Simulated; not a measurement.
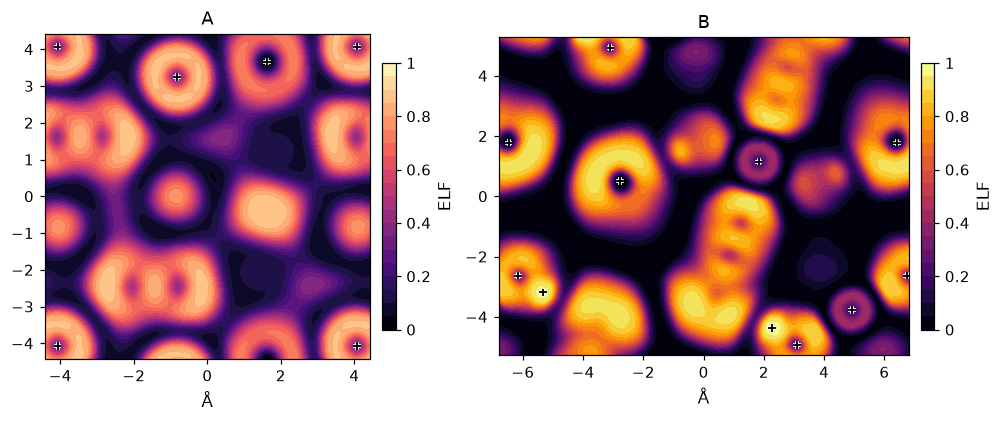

The ELF of 2 systems, each on a plane through atoms (crosses mark nuclei in the plane).

All numbers below come from an electronic-structure code, DFT PBEsol, scalar-relativistic, plane waves, PAW.

System 1: Y$_{2}$C$_{3}$, the (100) plane of the conventional cell. Space group I-43d; a cell that goes back to a database of computed crystals (as listed there, or changed since), not necessarily the ambient phase.

```
CELL_PARAMETERS angstrom
8.14731 0.00000 0.00000
0.00000 8.14731 0.00000
0.00000 0.00000 8.14731
ATOMIC_POSITIONS crystal
Y 0.30040 0.30040 0.30040
Y 0.80040 0.80040 0.80040
Y 0.94960 0.44960 0.05040
Y 0.44960 0.94960 0.55040
Y 0.44960 0.05040 0.94960
Y 0.94960 0.55040 0.44960
Y 0.05040 0.94960 0.44960
Y 0.55040 0.44960 0.94960
Y 0.19960 0.30040 0.69960
Y 0.69960 0.80040 0.19960
Y 0.30040 0.69960 0.19960
Y 0.80040 0.19960 0.69960
Y 0.69960 0.19960 0.30040
Y 0.19960 0.69960 0.80040
Y 0.05040 0.05040 0.05040
Y 0.55040 0.55040 0.55040
C 0.00000 0.75000 0.04299
C 0.50000 0.25000 0.54299
C 0.00000 0.75000 0.20701
C 0.50000 0.25000 0.70701
C 0.29299 0.00000 0.25000
C 0.79299 0.50000 0.75000
C 0.25000 0.29299 0.00000
C 0.75000 0.79299 0.50000
C 0.20701 0.00000 0.75000
C 0.70701 0.50000 0.25000
C 0.75000 0.20701 0.00000
C 0.25000 0.70701 0.50000
C 0.00000 0.25000 0.45701
C 0.50000 0.75000 0.95701
C 0.25000 0.45701 0.00000
C 0.75000 0.95701 0.50000
C 0.00000 0.25000 0.29299
C 0.50000 0.75000 0.79299
C 0.45701 0.00000 0.25000
C 0.95701 0.50000 0.75000
C 0.04299 0.00000 0.75000
C 0.54299 0.50000 0.25000
C 0.75000 0.04299 0.00000
C 0.25000 0.54299 0.50000
```

System 2: MgH$_{8}$C$_{2}$S$_{2}$N$_{2}$O$_{4}$, the (111) plane of the conventional cell. Space group P2₁/c.

```cif
data_structure
_symmetry_space_group_name_H-M 'P 1'
_symmetry_Int_Tables_number 1
_cell_length_a 7.8391
_cell_length_b 8.9938
_cell_length_c 7.4032
_cell_angle_alpha 90.000
_cell_angle_beta 115.646
_cell_angle_gamma 90.000
_cell_volume 470.53
loop_
_atom_site_label
_atom_site_type_symbol
_atom_site_fract_x
_atom_site_fract_y
_atom_site_fract_z
_atom_site_occupancy
Mg1 Mg 0.00000 0.00000 0.00000 1
Mg2 Mg 0.00000 0.50000 0.50000 1
H1 H 0.24355 0.94420 0.83540 1
H2 H 0.75645 0.44420 0.66460 1
H3 H 0.75645 0.05580 0.16460 1
H4 H 0.24355 0.55580 0.33540 1
H5 H 0.86357 0.20262 0.67839 1
H6 H 0.13643 0.70262 0.82161 1
H7 H 0.13643 0.79738 0.32161 1
H8 H 0.86357 0.29738 0.17839 1
H9 H 0.78167 0.04215 0.60499 1
H10 H 0.21833 0.54215 0.89501 1
H11 H 0.21833 0.95785 0.39501 1
H12 H 0.78167 0.45785 0.10499 1
H13 H 0.32296 0.88216 0.05209 1
H14 H 0.67704 0.38216 0.44791 1
H15 H 0.67704 0.11784 0.94791 1
H16 H 0.32296 0.61784 0.55209 1
C1 C 0.72374 0.70990 0.85346 1
C2 C 0.27626 0.20990 0.64654 1
C3 C 0.27626 0.29010 0.14654 1
C4 C 0.72374 0.79010 0.35346 1
S1 S 0.59671 0.55765 0.80595 1
S2 S 0.40329 0.05765 0.69405 1
S3 S 0.40329 0.44235 0.19405 1
S4 S 0.59671 0.94235 0.30595 1
N1 N 0.81491 0.81899 0.89030 1
N2 N 0.18509 0.31899 0.60970 1
N3 N 0.18509 0.18101 0.10970 1
N4 N 0.81491 0.68101 0.39030 1
O1 O 0.20361 0.88603 0.92568 1
O2 O 0.79639 0.38603 0.57432 1
O3 O 0.79639 0.11397 0.07432 1
O4 O 0.20361 0.61397 0.42568 1
O5 O 0.87699 0.09675 0.72049 1
O6 O 0.12301 0.59675 0.77951 1
O7 O 0.12301 0.90325 0.27951 1
O8 O 0.87699 0.40325 0.22049 1
```

**Which map belongs to which system?**

Panel A is system 1, Y$_{2}$C$_{3}$: the plane holds Y and C. Y–C (2.48 Å): the ELF peaks at about 0.75 in the valence shell of C, 0.7 Å from its nucleus, and drops to about 0.15 between the two atoms: no shared electron pair shows on this line. Panel B is system 2, MgH$_{8}$C$_{2}$S$_{2}$N$_{2}$O$_{4}$: the plane holds Mg, H, S and O. O–H (1.00 Å): the ELF climbs to about 1 towards the hydrogen, as it does in any bond to H (a covalent bond by its length).

Timing: of two timed runs behind this (PBEsol single point; inputs of 20 to 38 atoms), the shorter needed 1.8 min of wall time and the longer 2.6 min, on 4 to 8 threads of Arm Neoverse V2. Launch command of the longer: `dft run input.yaml --threads 8 --pin off --max-ram 22528MiB --backend cpu --events-out ev --progress --plain --runs-dir out`. The hosts were shared with other jobs. The program was a development build.
